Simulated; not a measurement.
## What a change does: geometry relaxation on Ti$_{3}$AlC

System: Ti$_{3}$AlC (5 atoms in the cell).
Method of run A: Kohn-Sham DFT of a periodic cell, PBE, built-in PAW, no spin polarisation.

The structure derives from a Materials Project entry. Text and figures count atoms from 1; the logs count them from 0 in places.

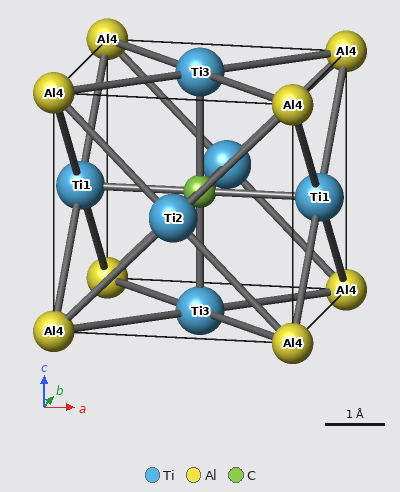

Fig. 1: The structure as given in the input (ball-and-stick view of the cell of the calculation, seen slightly off an axis; atoms are numbered from 1 in the order of the input). An atom can appear more than once, as a periodic image.

## Input file, run A
```yaml
crystal:
  lattice:
    - [4.16993733, 0.0, 0.0]
    - [0.0, 4.16993733, 0.0]
    - [0.0, 0.0, 4.16993733]
  atoms:
    - { symbol: Ti, position: [0.0, 0.5, 0.5] }
    - { symbol: Ti, position: [0.5, 0.0, 0.5] }
    - { symbol: Ti, position: [0.5, 0.5, 0.0] }
    - { symbol: Al, position: [0.0, 0.0, 0.0] }
    - { symbol: C, position: [0.5, 0.5, 0.5] }
hamiltonian:
  xc: pbe
  pseudopotentials: { kind: paw }
kpoints:
  mp_grid: { grid: [5, 5, 5] }
scf:
  occupations: { method: fermi_dirac, width: 0.05 }
output:
  forces: true
  stress: true
  eigenvalues: true
relax:
  f_tol: 0.01
  max_steps: 40
  cell: { stress_tol: 0.05 }
```

Launched with:
```bash
dft run input.yaml --threads 2 --pin off --max-ram 5632MiB --backend cpu --events-out ev --progress --plain --runs-dir out
```

Hardware: 2 threads of Arm Neoverse V2, 24 GiB of memory available, shared host.

## Output, shortened to warnings, some set-up lines, iterations and results (run A)
```
Basis set: ecut = 420 eV, 1365 PW (Γ), exchange–correlation on 60×60×60 points (8 copies of the dense FFT grid, shifted against one another)
Symmetry: 48 space group operations
k-points: 10 of 125
Initial density: superposition of atomic densities (neutral atoms: chi_scale 0, normalization atom), corrected by the library's trained network
[...]
SCF iter   1: F=—  HF=-8290.486940 eV  |F-HF|=—  |Δ(HF+E_count)|=         —  Δρ=6.53e-3  dr2=4.76e-2  ethr=1.77e-3  ⟨swp⟩=5.2  Hψ=1147  notcnv=0
SCF iter   2: F=—  HF=-8290.477010 eV  |F-HF|=—  |Δ(HF+E_count)|=   9.93e-3  Δρ=2.07e-3  dr2=4.86e-3  ethr=1.11e-4  ⟨swp⟩=2.0  Hψ=494  notcnv=0
SCF iter   3: F=—  HF=-8290.476047 eV  |F-HF|=—  |Δ(HF+E_count)|=   9.63e-4  Δρ=7.01e-4  dr2=4.43e-4  ethr=1.13e-5  ⟨swp⟩=2.0  Hψ=332  notcnv=0
SCF iter   4: F=—  HF=-8290.475968 eV  |F-HF|=—  |Δ(HF+E_count)|=   7.89e-5  Δρ=2.04e-4  dr2=3.32e-5  ethr=1.03e-6  ⟨swp⟩=2.0  Hψ=335  notcnv=0
SCF iter   5: F=—  HF=-8290.475781 eV  |F-HF|=—  |Δ(HF+E_count)|=   1.88e-4  Δρ=3.32e-5  dr2=6.79e-7  ethr=7.72e-8  ⟨swp⟩=2.0  Hψ=356  notcnv=0
[... 22 lines ...]
SCF iter   4: F=—  HF=-8290.477320 eV  |F-HF|=—  |Δ(HF+E_count)|=   1.91e-7  Δρ=9.18e-7  dr2=4.55e-10  ethr=2.54e-11  ⟨swp⟩=2.0  Hψ=366  notcnv=0
SCF iter   5: F=—  HF=-8290.477320 eV  |F-HF|=—  |Δ(HF+E_count)|=  2.91e-11  Δρ=4.72e-7  dr2=9.40e-11  ethr=1.06e-12  ⟨swp⟩=2.0  Hψ=324  notcnv=0
SCF iter   6: F=-8290.477320 eV  HF=-8290.477320 eV  |F-HF|=3.64e-12  |Δ(HF+E_count)|=  4.18e-11  Δρ=5.70e-8  dr2=2.52e-12  ethr=1.00e-12  ⟨swp⟩=4.1  Hψ=835  notcnv=0
SCF 4 converged in 6 iterations: F = -8290.477320 eV  dr2 = 2.52e-12
relax step   4: F+E_penalty+E_count = -8290.47732004 eV  Δ(F+E_penalty+E_count) = -2.986e-4 eV  max|allowed force component| = 6.896e-30 eV/Å  Δτ_max = 0.0000 Å  P = +0.002 …
basis re-selected at this cell: Δ(F+E_penalty+E_count) = -2.986e-4 eV, ΔP = +0.003 GPa vs the last step (what re-selecting the basis moved, of the pressure what is left beyond the Pulay correction that the steps carried, after the strain that the cell walked since its last selection, with what the …
SCF converged after 6 iterations
Free energy (F): -8290.477320 eV
Harris-Foulkes:  -8290.477320 eV  (|F-HF|=3.64e-12)
Internal energy: -8290.448823 eV  (E = F + TS)
E sigma→0 (E₀):  -8290.463072 eV
Entropy (-TS):   -0.028497 eV (-5.699 meV/atom)
Fermi energy:    12.333483 eV
--- Per-component energies (eV) ---
  E_band       = -478.691578
  E_kinetic    = 931.137159
  E_local      = -3092.593798  (includes V_loc(G=0)·N_el)
  E_nonlocal   = 59.118605
  E_hartree    = 1301.132322
  E_xc         = -382.315179
  E_vxc        = -457.260824  (∫ρ·V_xc dr)
  E_paw        = -3708.456946  (= ΣΔE_a)
  E_vpaw       = -521.357728  (= ΣTr[D̂ρ^β])
  E_aug_tail   = 0.000409  (compensation charges beyond the density's cutoff)
  E_ewald      = -3398.471396
  E_smearing   = -0.028497  (= −TS)
  E_closure    = -0.000000  (closes the sum)
  Σ components = -8290.477320   (vs F -8290.477320, Δ=0.00e0)
--- Forces (eV/Å), atoms counted from 1 ---
  atom   1  Ti     0.00000000    -0.00000000    -0.00000000
  atom   2  Ti    -0.00000000    -0.00000000     0.00000000
  atom   3  Ti    -0.00000000    -0.00000000     0.00000000
  atom   4  Al    -0.00000000     0.00000000    -0.00000000
  atom   5  C      0.00000000     0.00000000     0.00000000
  max |Σ_I F_I| component: 1.36e-29 eV/Å
--- Stress (GPa, compression-positive) ---
        0.001562       0.000000       0.000000
        0.000000       0.001562      -0.000000
        0.000000      -0.000000       0.001562
  P = ⅓ Tr σ = 0.0016 GPa (0.016 kbar)
--- Relaxed structure (3 steps of the walk, 3 accepted, 1 SCFs on fresh bases) ---
  F+E_penalty+E_count = -8290.47732004 eV   max|allowed force component| = 6.896e-30 eV/Å   (the final SCF, on the basis selected at the relaxed cell)
  cell:  # Å, volume = 72.9895 Å³
    - [4.1791380574789345, 5.456801509097168e-34, -1.1234591342258874e-34]
    - [5.456801509097168e-34, 4.1791380574789345, 0.0]
    - [-1.1234591342258874e-34, 0.0, 4.1791380574789345]
  atoms:
    - { symbol: Ti, position: [-9.62209676715453e-38, 0.5, 0.5] }
[...]
```

The input of run B differs as follows (lines with − go, lines with + come):
```diff
+  dispersion: d3bj
```

Predict how the results change.

The total energies belong to different models, so their difference says nothing on which is more stable or more accurate. The volume per atom goes from 14.60 to 14.10 Å³. The number of SCF iterations is the same.

## Output, shortened to warnings, some set-up lines, iterations and results (run B)
```
Basis set: ecut = 420 eV, 1365 PW (Γ), exchange–correlation on 60×60×60 points (8 copies of the dense FFT grid, shifted against one another)
Symmetry: 48 space group operations
k-points: 10 of 125
Initial density: superposition of atomic densities (neutral atoms: chi_scale 0, normalization atom), corrected by the library's trained network
[...]
SCF iter   1: F=—  HF=-8292.834346 eV  |F-HF|=—  |Δ(HF+E_count)|=         —  Δρ=6.53e-3  dr2=4.76e-2  ethr=1.77e-3  ⟨swp⟩=5.2  Hψ=1147  notcnv=0
SCF iter   2: F=—  HF=-8292.824416 eV  |F-HF|=—  |Δ(HF+E_count)|=   9.93e-3  Δρ=2.07e-3  dr2=4.86e-3  ethr=1.11e-4  ⟨swp⟩=2.0  Hψ=494  notcnv=0
SCF iter   3: F=—  HF=-8292.823453 eV  |F-HF|=—  |Δ(HF+E_count)|=   9.63e-4  Δρ=7.01e-4  dr2=4.43e-4  ethr=1.13e-5  ⟨swp⟩=2.0  Hψ=332  notcnv=0
SCF iter   4: F=—  HF=-8292.823374 eV  |F-HF|=—  |Δ(HF+E_count)|=   7.89e-5  Δρ=2.04e-4  dr2=3.32e-5  ethr=1.03e-6  ⟨swp⟩=2.0  Hψ=335  notcnv=0
SCF iter   5: F=—  HF=-8292.823186 eV  |F-HF|=—  |Δ(HF+E_count)|=   1.88e-4  Δρ=3.32e-5  dr2=6.79e-7  ethr=7.72e-8  ⟨swp⟩=2.0  Hψ=356  notcnv=0
[... 22 lines ...]
SCF iter   4: F=—  HF=-8292.851893 eV  |F-HF|=—  |Δ(HF+E_count)|=   4.66e-9  Δρ=8.45e-7  dr2=2.13e-10  ethr=8.97e-12  ⟨swp⟩=2.5  Hψ=475  notcnv=0
SCF iter   5: F=-8292.851893 eV  HF=-8292.851893 eV  |F-HF|=1.09e-11  |Δ(HF+E_count)|=  1.24e-10  Δρ=1.61e-7  dr2=1.68e-11  ethr=1.00e-12  ⟨swp⟩=2.0  Hψ=326  notcnv=0
SCF iter   6: F=-8292.851893 eV  HF=-8292.851893 eV  |F-HF|=3.64e-12  |Δ(HF+E_count)|=    0.00e0  Δρ=6.77e-8  dr2=3.16e-12  ethr=1.00e-12  ⟨swp⟩=2.9  Hψ=840  notcnv=0
SCF 4 converged in 6 iterations: F = -8292.851893 eV  dr2 = 3.16e-12
relax step   4: F+E_penalty+E_count = -8292.85189285 eV  Δ(F+E_penalty+E_count) = +1.118e-3 eV  max|allowed force component| = 1.289e-29 eV/Å  Δτ_max = 0.0000 Å  P = -0.049 …
basis re-selected at this cell: Δ(F+E_penalty+E_count) = +1.118e-3 eV, ΔP = -0.016 GPa vs the last step (what re-selecting the basis moved, of the pressure what is left beyond the Pulay correction that the steps carried, after the strain that the cell walked since its last selection, with what the …
SCF converged after 6 iterations
Free energy (F): -8292.851893 eV
Harris-Foulkes:  -8292.851893 eV  (|F-HF|=3.64e-12)
Internal energy: -8292.824160 eV  (E = F + TS)
E sigma→0 (E₀):  -8292.838026 eV
Entropy (-TS):   -0.027733 eV (-5.547 meV/atom)
Fermi energy:    12.840353 eV
--- Per-component energies (eV) ---
  E_band       = -456.314202
  E_kinetic    = 935.738971
  E_local      = -3039.153709  (includes V_loc(G=0)·N_el)
  E_nonlocal   = 59.420516
  E_hartree    = 1284.545812
  E_xc         = -383.823445
  E_vxc        = -459.281070  (∫ρ·V_xc dr)
  E_paw        = -3709.004228  (= ΣΔE_a)
  E_vpaw       = -522.130854  (= ΣTr[D̂ρ^β])
  E_aug_tail   = 0.000319  (compensation charges beyond the density's cutoff)
  E_ewald      = -3438.130576
  E_disp       = -2.417819  (pairwise vdW)
  E_smearing   = -0.027733  (= −TS)
  E_closure    = 0.000000  (closes the sum)
  Σ components = -8292.851893   (vs F -8292.851893, Δ=0.00e0)
--- Forces (eV/Å), atoms counted from 1 ---
  atom   1  Ti     0.00000000     0.00000000     0.00000000
  atom   2  Ti    -0.00000000     0.00000000     0.00000000
  atom   3  Ti    -0.00000000    -0.00000000    -0.00000000
  atom   4  Al    -0.00000000    -0.00000000     0.00000000
  atom   5  C      0.00000000     0.00000000    -0.00000000
  max |Σ_I F_I| component: 2.49e-29 eV/Å
--- Stress (GPa, compression-positive) ---
       -0.048532       0.000000      -0.000000
        0.000000      -0.048532      -0.000000
       -0.000000      -0.000000      -0.048532
  P = ⅓ Tr σ = -0.0485 GPa (-0.485 kbar)
--- Relaxed structure (3 steps of the walk, 3 accepted, 1 SCFs on fresh bases) ---
  F+E_penalty+E_count = -8292.85189285 eV   max|allowed force component| = 1.289e-29 eV/Å   (the final SCF, on the basis selected at the relaxed cell)
  cell:  # Å, volume = 70.4927 Å³
    - [4.130931281810875, -1.9259299443872356e-34, -1.9259299443872356e-34]
    - [-3.851859888774472e-34, 4.130931281810875, -6.419766481290786e-35]
    - [-2.5679065925163143e-34, -6.419766481290786e-35, 4.130931281810875]
  atoms:
[...]
```

## The two runs side by side

| quantity | run A | run B |
| --- | --- | --- |
| outcome | converged | converged |
| free energy per atom (eV) | −1658.0955 | −1658.5704 |
| energy per atom, smearing taken to zero (eV) | −1658.0926 | −1658.5676 |
| gap on the mesh (eV) | 0.00 | 0.00 |
| pressure (GPa) | 0.00 | −0.05 |
| volume per atom (Å³) | 14.60 | 14.10 |
| largest force (eV/Å) | 0.000 | 0.000 |
| SCF iterations | 24 | 24 |
| irreducible k-points | 10 | 10 |
| wall time (shared host) | 3.8 s | 3.6 s |
